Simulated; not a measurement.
**Geometry relaxation of Tl$_{2}$O (part 1 of 2)**

The run: geometry relaxation of Tl$_{2}$O (R-3m, 6 atoms in the cell). Method and program: DFT PBE + D3(BJ), scalar-relativistic, plane waves, PAW, no spin polarisation.

The structure derives from an entry of the Crystallography Open Database. It belongs to a series of runs on one base structure; here: volume 22.622 Å³/atom.

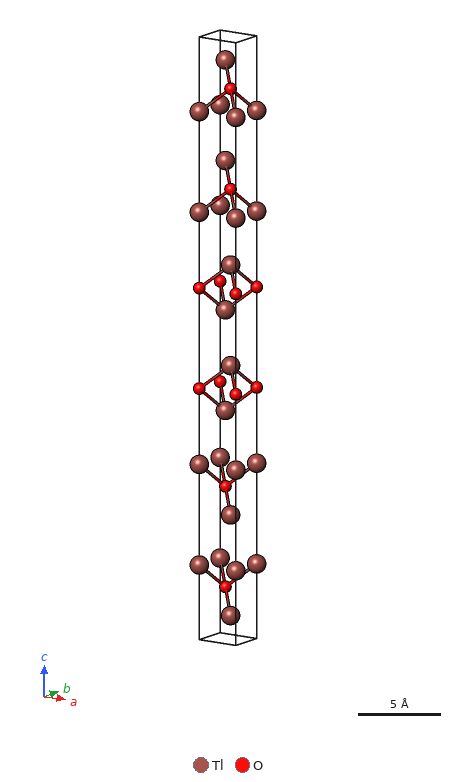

*The starting structure (ball-and-stick view of the cell 3 times as large as that of the calculation, set on its symmetry axes, seen slightly off an axis). An atom can appear more than once, as a periodic image.*

Near neighbours in the periodic cell (some may lie outside the picture): Tl has 3 O at 2.55 Å; O has 6 Tl at 2.55 Å.

**Input file**
```yaml
crystal:
  lattice:
    - [1.7774558335, 1.026214604, 12.4021561849]
    - [-1.7774558335, 1.026214604, 12.4021561849]
    - [0.0, -2.0524292079, 12.4021561849]
  atoms:
    - { symbol: Tl, position: [0.2908577064, 0.2908577064, 0.2908577064] }
    - { symbol: Tl, position: [0.7091422936, 0.7091422936, 0.7091422936] }
    - { symbol: Tl, position: [0.1238596602, 0.1238596602, 0.1238596602] }
    - { symbol: Tl, position: [0.8761403398, 0.8761403398, 0.8761403398] }
    - { symbol: O, position: [0.4166461003, 0.4166461003, 0.4166461003] }
    - { symbol: O, position: [0.5833538997, 0.5833538997, 0.5833538997] }
basis:
  ecutwfc: 420
  ecutrho_ratio: 4
kpoints:
  mp_grid: { grid: [8, 8, 8] }
hamiltonian:
  xc: pbe
  dispersion: d3bj
scf:
  occupations: { method: gaussian, width: 0.05 }
output:
  forces: true
  stress: true
  eigenvalues: true
relax:
  f_tol: 0.01
  max_steps: 40
  cell: { stress_tol: 0.1, fix: [volume] }
```

Launched with:
```bash
dft run input.yaml --threads 4 --pin off --max-ram 8192MiB --backend cpu --events-out ev --progress --plain --runs-dir out
```

**Log**
```
basis.fft_grid_basis auto: the FFT boxes are laid along the combinations [[1, 0, -1], [0, 1, -1], [0, 0, 1]] of the cell's own vectors, 3.555, 3.555 and 12.571 Å long. The dense box has 24×24×90 points. Along the cell's own vectors, as sized, it would have 90×90×90, 14.06 times as many. Of the 12 symmetry operations that the crystal satisfies within crystal.symmetry.tolerance (time reversal apart; of a slab, those that keep its plane) the dense box along the cell's own vectors carries 12, and the one as laid loses 8 of those. basis.fft_grid_basis: typed keeps the cell's own vectors: state it where this run's energies or levels are differenced outside the engine with another run's, or held beside a run that keeps those vectors.
Engine: dft, aarch64-unknown-linux-gnu
Pseudopotentials: kind: paw
Pseudopotential: Tl, paw, valence charge 13, recommended cutoff 420 eV (normal), Tl.paw
Pseudopotential: O, paw, valence charge 6, recommended cutoff 420 eV (normal), O.paw
Functional definition: PBE
  parameter kappa = 0.804
  parameter beta = 0.06672455060314922
  exchange = pbe_x(kappa = kappa, mu = beta*pi^2/3)
  correlation = pbe_c(beta = beta)
Crystal: 6 atoms, lattice volume = 135.733 Å³
Basis set: ecut = 420 eV, 2627 PW (Γ), FFT grids on a1−a3, a2−a3, a3, exchange–correlation on 48×48×180 points (8 copies of the dense FFT grid, shifted against one another)
Bands: 39, of which v1, the nominal top of the filled ones, is band 32 counted from 1 (31 counted from 0)
Symmetry: 12 space group operations
Space group: R-3m (ITA 166), of the structure as read, at distance tolerance 5.1e-5 Å
k-points: 65 of 512
Non-local potential: Tl, projectors of the file, l = 0: 2, l = 1: 2, l = 2: 2, l = 3: 1
Non-local potential: O, projectors of the file, l = 0: 2, l = 1: 2, l = 2: 1
PAW form: soft (Blöchl's): semilocal exchange-correlation on the pseudo side does not see the compensation charge
PAW one-centre angular grid: Tl, 590 points (default); XC on 64 Gauss nodes
PAW one-centre angular grid: O, 110 points (default); XC on 64 Gauss nodes
Initial density: superposition of atomic densities (neutral atoms: chi_scale 0, normalization atom), corrected by the library's trained network
Initial wavefunctions: pseudopotential atomic-orbital guess
Functional: x = pbe(κ = 0.804, μ = 0.2195149727645171), c = pbe(β = 0.06672455060314922)
SCF iter   1: F=—  HF=-46911.320527 eV  |F-HF|=—  |Δ(HF+E_count)|=         —  Δρ=2.40e-3  dr2=1.02e-2  ethr=1.77e-3  ⟨swp⟩=6.0  Hψ=9458  notcnv=0  defer=3
preconditioner: auto → Resta (q_TF=auto, 2.407 Å⁻¹)  ε∞=5.1  [insulator: Δε(μ)=0.361 eV  Ē_g=12.578 eV  σ=0.050 eV  W_gap=1.00  n_scr=38 (ndim 8)  ℏωp=25.5 eV  f_vac=0.006  D(μ)=0.00/eV (n_scr^D=0)  ε∞_Penn≈5.1]
SCF iter   2: F=—  HF=-46911.322552 eV  |F-HF|=—  |Δ(HF+E_count)|=   2.03e-3  Δρ=1.11e-3  dr2=1.83e-3  ethr=1.59e-5  ⟨swp⟩=2.4  Hψ=5031  notcnv=0  defer=15
SCF iter   3: F=—  HF=-46911.322507 eV  |F-HF|=—  |Δ(HF+E_count)|=   4.58e-5  Δρ=2.02e-4  dr2=7.57e-5  ethr=2.85e-6  ⟨swp⟩=2.0  Hψ=2894  notcnv=0  defer=15
SCF iter   4: F=—  HF=-46911.322552 eV  |F-HF|=—  |Δ(HF+E_count)|=   4.55e-5  Δρ=6.59e-5  dr2=7.65e-6  ethr=1.18e-7  ⟨swp⟩=2.7  Hψ=4206  notcnv=0  defer=15
SCF iter   5: F=—  HF=-46911.322555 eV  |F-HF|=—  |Δ(HF+E_count)|=   2.94e-6  Δρ=1.94e-5  dr2=9.08e-7  ethr=1.20e-8  ⟨swp⟩=2.9  Hψ=4493  notcnv=0  defer=15
SCF iter   6: F=-46911.322556 eV  HF=-46911.322556 eV  |F-HF|=1.43e-9  |Δ(HF+E_count)|=   5.11e-7  Δρ=4.66e-6  dr2=5.66e-8  ethr=1.56e-10  ⟨swp⟩=7.0  Hψ=12017  notcnv=0
SCF 1 converged in 6 iterations: F = -46911.322556 eV  dr2 = 5.66e-8
  greatest PAW one-centre occupation: 0.966 electrons in one spin orbital (limit 2), on the Tl atom at site 3 (counted from 0), in its partial waves of l = 2
relax step   1: F+E_penalty+E_count = -46911.32255557 eV  Δ(F+E_penalty+E_count) = +0.000e0 eV  max|allowed force component| = 3.216e-2 eV/Å  Δτ_max = 0.0000 Å  P = +0.506 GPa  Ω = 135.733 Å³  fix = [volume]  reactions: volume +0.506 GPa  (6 SCF iters, dr2 threshold 1.00e-7 eV, accepted)
Basis set: ecut = 420 eV, 2633 PW (Γ), FFT grids on a1−a3, a2−a3, a3, exchange–correlation on 48×48×180 points (8 copies of the dense FFT grid, shifted against one another)
Initial density: handed on by an earlier stage of this run
Initial wavefunctions: those handed on with the density
iter 1 solved again at ethr=3.33e-6 eV; its pass at ethr=3.10e-3 eV (dr2=2.13e-3 eV) is discarded
SCF iter   1: F=—  HF=-46911.321261 eV  |F-HF|=—  |Δ(HF+E_count)|=         —  Δρ=1.14e-3  dr2=2.31e-3  ethr=3.33e-6  ⟨swp⟩=2.4  Hψ=10962  notcnv=0
preconditioner: auto → Resta (q_TF=auto, 2.407 Å⁻¹)  ε∞=5.1  [insulator: Δε(μ)=0.360 eV  Ē_g=12.600 eV  σ=0.050 eV  W_gap=1.00  n_scr=38 (ndim 8)  ℏωp=25.5 eV  f_vac=0.005  D(μ)=0.00/eV (n_scr^D=0)  ε∞_Penn≈5.1]
SCF iter   2: F=—  HF=-46911.320834 eV  |F-HF|=—  |Δ(HF+E_count)|=   4.27e-4  Δρ=4.88e-4  dr2=3.72e-4  ethr=3.33e-6  ⟨swp⟩=2.4  Hψ=3546  notcnv=0
SCF iter   3: F=—  HF=-46911.320763 eV  |F-HF|=—  |Δ(HF+E_count)|=   7.16e-5  Δρ=1.13e-4  dr2=2.07e-5  ethr=5.81e-7  ⟨swp⟩=2.9  Hψ=4579  notcnv=0
SCF iter   4: F=—  HF=-46911.320794 eV  |F-HF|=—  |Δ(HF+E_count)|=   3.08e-5  Δρ=2.51e-5  dr2=1.57e-6  ethr=3.23e-8  ⟨swp⟩=2.9  Hψ=4761  notcnv=0
SCF iter   5: F=—  HF=-46911.320794 eV  |F-HF|=—  |Δ(HF+E_count)|=   1.39e-8  Δρ=7.20e-6  dr2=7.73e-8  ethr=2.46e-9  ⟨swp⟩=2.7  Hψ=4382  notcnv=0
SCF iter   6: F=-46911.320794 eV  HF=-46911.320794 eV  |F-HF|=1.43e-9  |Δ(HF+E_count)|=   6.34e-8  Δρ=2.33e-6  dr2=8.31e-9  ethr=1.01e-10  ⟨swp⟩=4.8  Hψ=7894  notcnv=0
SCF 2 converged in 6 iterations: F = -46911.320794 eV  dr2 = 8.31e-9
relax step   2: F+E_penalty+E_count = -46911.32079377 eV  Δ(F+E_penalty+E_count) = +1.762e-3 eV  max|allowed force component| = 9.767e-2 eV/Å  Δτ_max = 0.0157 Å  P = +0.925 GPa  Ω = 135.733 Å³  energy of the carried Pulay correction = +1.839e-15 eV  fix = [volume]  (6 SCF iters, dr2 threshold 6.46e-8 eV, rejected (line search))
iter 1 solved again at ethr=1.97e-6 eV; its pass at ethr=3.10e-3 eV (dr2=1.26e-3 eV) is discarded
SCF iter   1: F=—  HF=-46911.323052 eV  |F-HF|=—  |Δ(HF+E_count)|=         —  Δρ=8.84e-4  dr2=1.37e-3  ethr=1.97e-6  ⟨swp⟩=2.1  Hψ=10234  notcnv=0
preconditioner: auto → Resta (q_TF=auto, 2.407 Å⁻¹)  ε∞=5.1  [insulator: Δε(μ)=0.330 eV  Ē_g=12.571 eV  σ=0.050 eV  W_gap=1.00  n_scr=38 (ndim 8)  ℏωp=25.5 eV  f_vac=0.004  D(μ)=0.00/eV (n_scr^D=0)  ε∞_Penn≈5.1]
SCF iter   2: F=—  HF=-46911.322796 eV  |F-HF|=—  |Δ(HF+E_count)|=   2.55e-4  Δρ=3.80e-4  dr2=2.25e-4  ethr=1.97e-6  ⟨swp⟩=2.2  Hψ=3414  notcnv=0
SCF iter   3: F=—  HF=-46911.322754 eV  |F-HF|=—  |Δ(HF+E_count)|=   4.20e-5  Δρ=8.29e-5  dr2=1.10e-5  ethr=3.52e-7  ⟨swp⟩=2.9  Hψ=4458  notcnv=0
SCF iter   4: F=—  HF=-46911.322786 eV  |F-HF|=—  |Δ(HF+E_count)|=   3.16e-5  Δρ=2.49e-5  dr2=1.65e-6  ethr=1.71e-8  ⟨swp⟩=2.0  Hψ=4343  notcnv=0
SCF iter   5: F=—  HF=-46911.322787 eV  |F-HF|=—  |Δ(HF+E_count)|=   8.04e-7  Δρ=7.14e-6  dr2=8.80e-8  ethr=2.57e-9  ⟨swp⟩=2.2  Hψ=4305  notcnv=0
SCF iter   6: F=—  HF=-46911.322787 eV  |F-HF|=—  |Δ(HF+E_count)|=   5.08e-8  Δρ=2.27e-6  dr2=8.33e-9  ethr=1.38e-10  ⟨swp⟩=2.5  Hψ=4454  notcnv=0
SCF iter   7: F=-46911.322787 eV  HF=-46911.322787 eV  |F-HF|=1.53e-10  |Δ(HF+E_count)|=   2.28e-9  Δρ=3.85e-7  dr2=2.29e-10  ethr=1.00e-12  ⟨swp⟩=3.3  Hψ=10864  notcnv=0
SCF 3 converged in 7 iterations: F = -46911.322787 eV  dr2 = 2.29e-10
relax step   3: F+E_penalty+E_count = -46911.32278668 eV  Δ(F+E_penalty+E_count) = -2.311e-4 eV  max|allowed force component| = 2.136e-3 eV/Å  Δτ_max = 0.0054 Å  P = +0.614 GPa  Ω = 135.733 Å³  energy of the carried Pulay correction = +7.532e-15 eV  fix = [volume]  reactions: volume +0.614 GPa  (7 SCF iters, accepted)
iter 1 solved again at ethr=1.53e-6 eV; its pass at ethr=3.10e-3 eV (dr2=9.78e-4 eV) is discarded
SCF iter   1: F=—  HF=-46911.322952 eV  |F-HF|=—  |Δ(HF+E_count)|=         —  Δρ=9.34e-4  dr2=1.03e-3  ethr=1.53e-6  ⟨swp⟩=2.3  Hψ=10629  notcnv=0
preconditioner: auto → Resta (q_TF=auto, 2.407 Å⁻¹)  ε∞=5.1  [insulator: Δε(μ)=0.339 eV  Ē_g=12.579 eV  σ=0.050 eV  W_gap=1.00  n_scr=38 (ndim 8)  ℏωp=25.5 eV  f_vac=0.005  D(μ)=0.00/eV (n_scr^D=0)  ε∞_Penn≈5.1]
SCF iter   2: F=—  HF=-46911.322688 eV  |F-HF|=—  |Δ(HF+E_count)|=   2.65e-4  Δρ=4.32e-4  dr2=2.35e-4  ethr=1.53e-6  ⟨swp⟩=2.3  Hψ=3253  notcnv=0
SCF iter   3: F=—  HF=-46911.322627 eV  |F-HF|=—  |Δ(HF+E_count)|=   6.00e-5  Δρ=6.46e-5  dr2=6.32e-6  ethr=3.67e-7  ⟨swp⟩=2.0  Hψ=3348  notcnv=0
SCF iter   4: F=—  HF=-46911.322657 eV  |F-HF|=—  |Δ(HF+E_count)|=   2.96e-5  Δρ=1.86e-5  dr2=5.71e-7  ethr=9.87e-9  ⟨swp⟩=2.5  Hψ=4371  notcnv=0
SCF iter   5: F=—  HF=-46911.322656 eV  |F-HF|=—  |Δ(HF+E_count)|=   1.31e-6  Δρ=4.28e-6  dr2=6.11e-8  ethr=8.92e-10  ⟨swp⟩=2.3  Hψ=4314  notcnv=0
SCF iter   6: F=—  HF=-46911.322656 eV  |F-HF|=—  |Δ(HF+E_count)|=   1.30e-8  Δρ=1.35e-6  dr2=3.33e-9  ethr=9.55e-11  ⟨swp⟩=3.0  Hψ=4485  notcnv=0
SCF iter   7: F=-46911.322656 eV  HF=-46911.322656 eV  |F-HF|=1.31e-10  |Δ(HF+E_count)|=   1.19e-9  Δρ=3.68e-7  dr2=2.34e-10  ethr=1.00e-12  ⟨swp⟩=3.2  Hψ=9731  notcnv=0
SCF 4 converged in 7 iterations: F = -46911.322656 eV  dr2 = 2.34e-10
relax step   4: F+E_penalty+E_count = -46911.32265579 eV  Δ(F+E_penalty+E_count) = +1.309e-4 eV  max|allowed force component| = 1.356e-2 eV/Å  Δτ_max = 0.0105 Å  P = +0.628 GPa  Ω = 135.733 Å³  fix = [volume]  (7 SCF iters, rejected (line search))
iter 1 solved again at ethr=1.05e-6 eV; its pass at ethr=3.10e-3 eV (dr2=6.69e-4 eV) is discarded
SCF iter   1: F=—  HF=-46911.322985 eV  |F-HF|=—  |Δ(HF+E_count)|=         —  Δρ=7.72e-4  dr2=7.05e-4  ethr=1.05e-6  ⟨swp⟩=2.0  Hψ=10046  notcnv=0
preconditioner: auto → Resta (q_TF=auto, 2.407 Å⁻¹)  ε∞=5.1  [insulator: Δε(μ)=0.337 eV  Ē_g=12.577 eV  σ=0.050 eV  W_gap=1.00  n_scr=38 (ndim 8)  ℏωp=25.5 eV  f_vac=0.004  D(μ)=0.00/eV (n_scr^D=0)  ε∞_Penn≈5.1]
SCF iter   2: F=—  HF=-46911.322804 eV  |F-HF|=—  |Δ(HF+E_count)|=   1.81e-4  Δρ=3.61e-4  dr2=1.65e-4  ethr=1.05e-6  ⟨swp⟩=2.2  Hψ=3027  notcnv=0
SCF iter   3: F=—  HF=-46911.322763 eV  |F-HF|=—  |Δ(HF+E_count)|=   4.08e-5  Δρ=5.46e-5  dr2=3.78e-6  ethr=2.57e-7  ⟨swp⟩=2.8  Hψ=4566  notcnv=0
SCF iter   4: F=—  HF=-46911.322795 eV  |F-HF|=—  |Δ(HF+E_count)|=   3.19e-5  Δρ=1.18e-5  dr2=3.28e-7  ethr=5.90e-9  ⟨swp⟩=2.3  Hψ=4634  notcnv=0
SCF iter   5: F=—  HF=-46911.322795 eV  |F-HF|=—  |Δ(HF+E_count)|=   5.05e-8  Δρ=3.94e-6  dr2=3.81e-8  ethr=5.12e-10  ⟨swp⟩=3.0  Hψ=4596  notcnv=0
SCF iter   6: F=—  HF=-46911.322795 eV  |F-HF|=—  |Δ(HF+E_count)|=   3.79e-9  Δρ=1.30e-6  dr2=3.11e-9  ethr=5.95e-11  ⟨swp⟩=2.4  Hψ=4301  notcnv=0
SCF iter   7: F=-46911.322795 eV  HF=-46911.322795 eV  |F-HF|=8.73e-11  |Δ(HF+E_count)|=   2.31e-9  Δρ=2.61e-7  dr2=1.19e-10  ethr=1.00e-12  ⟨swp⟩=2.9  Hψ=9721  notcnv=0
SCF 5 converged in 7 iterations: F = -46911.322795 eV  dr2 = 1.19e-10
relax step   5: F+E_penalty+E_count = -46911.32279547 eV  Δ(F+E_penalty+E_count) = -8.795e-6 eV  max|allowed force component| = 4.258e-4 eV/Å  Δτ_max = 0.0019 Å  P = +0.617 GPa  Ω = 135.733 Å³  energy of the carried Pulay correction = -1.186e-16 eV  fix = [volume]  reactions: volume +0.617 GPa  (7 SCF iters, accepted)
Initial wavefunctions: pseudopotential atomic-orbital guess (no wavefunctions were taken with the density)
iter 1 solved again at ethr=5.64e-8 eV; its pass at ethr=3.10e-3 eV (dr2=3.61e-5 eV) is discarded
```

The run behind this (6 atoms in its input) took 32 s (wall time) on 4 threads of Arm Neoverse V2, with a peak memory of 0.59 GiB. The host was shared with other jobs. The program was a development build.
